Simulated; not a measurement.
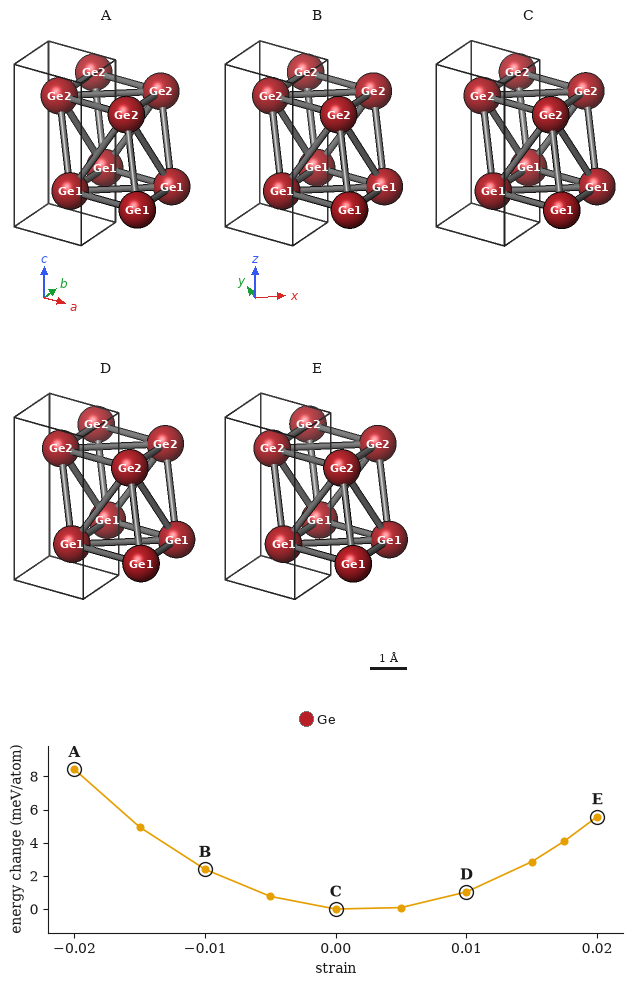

A scan of solid Ge (Cmcm): the cell is strained equally along x and y, with the atoms kept at their fractional coordinates. x, y and z are the Cartesian axes of the input. The lettered frames are marked on the plot. The picture is a ball-and-stick view of the cell of the calculation, repeated 2 × 2 × 1 with one cell outlined, seen slightly off an axis.

Theory: DFT PBEsol, scalar-relativistic, plane waves, PAW. (plane-wave cutoff 420 eV; k-point mesh 18 × 18 × 10; occupations gaussian; smearing width 0.15 eV; no spin polarisation). Energies (free energies at the smearing named) are counted from the cell as listed in its source, which wasn't relaxed.

### Read off the main features of the energy profile.

The lowest computed point lies at the strain 0.00 (0.0 meV/atom). The end points stand at 8.4 meV/atom (−0.02) and 5.6 meV/atom (0.02). The curvature at zero strain, (1/V) d²E/dε², is about 300 GPa; it is C₁₁ + C₂₂ + 2C₁₂ with clamped ions. The distortion keeps the space group Cmcm. At the strain −0.02 the cell of the drawing goes a 2.991 → 2.931 Å, b 2.991 → 2.931 Å.

Run times: 10 of the runs behind this (PBEsol single point; inputs of 2 atoms) took 16 to 38 s of wall time each (median 33 s), on one thread of Intel Xeon at 2.5 GHz (Skylake/Cascade Lake) or Intel Xeon at 2.7 GHz. The hosts were shared, so the times are rough. The program was a development build.
